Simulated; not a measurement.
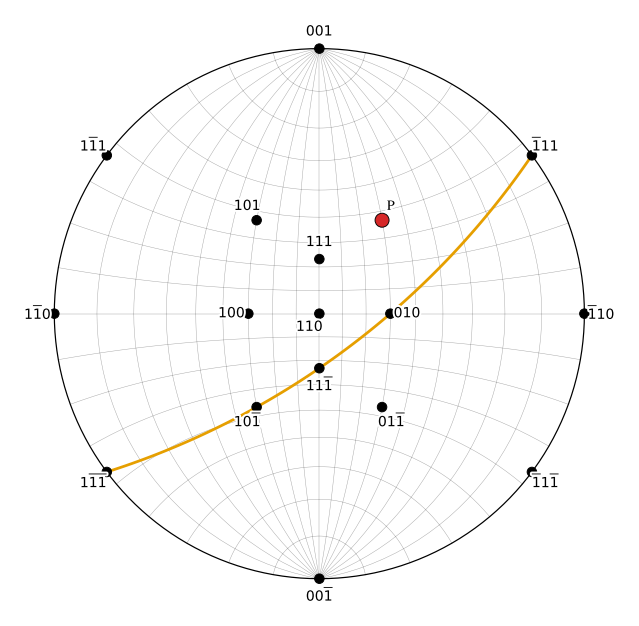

For SrGaSiH, the geometry relaxed with DFT, PBEsol, plane waves, PAW: stereographic projection of plane normals (upper hemisphere) centred on (1 1 0). The drawing is computed from the coordinates (standard cell, symmetry found to 0.002 Å).

a = 4.152 Å, b = 4.152 Å, c = 4.828 Å, α = 90.00°, β = 90.00°, γ = 120.00°.

Q: Index the pole marked P.

A: P is (0 1 1), in four indices (0 1 −1 1), 46.0° from the centre.

Q: Which zone does the coloured great circle trace?

A: The zone [1 0 1]: its poles satisfy h + l = 0.

Q: What is the angle between the normals of (1 1 1) and (1 0 −1), and what are their d_hkl = 1/|g|?

A: 66.3°; d = 1.907 Å and 2.884 Å.

Cost: the PBEsol relaxation behind this (4 atoms in its input) needed 9.5 s (wall time) on 2 threads of Intel Xeon 6975P-C (Granite Rapids). The host was shared, and the program was a development build.
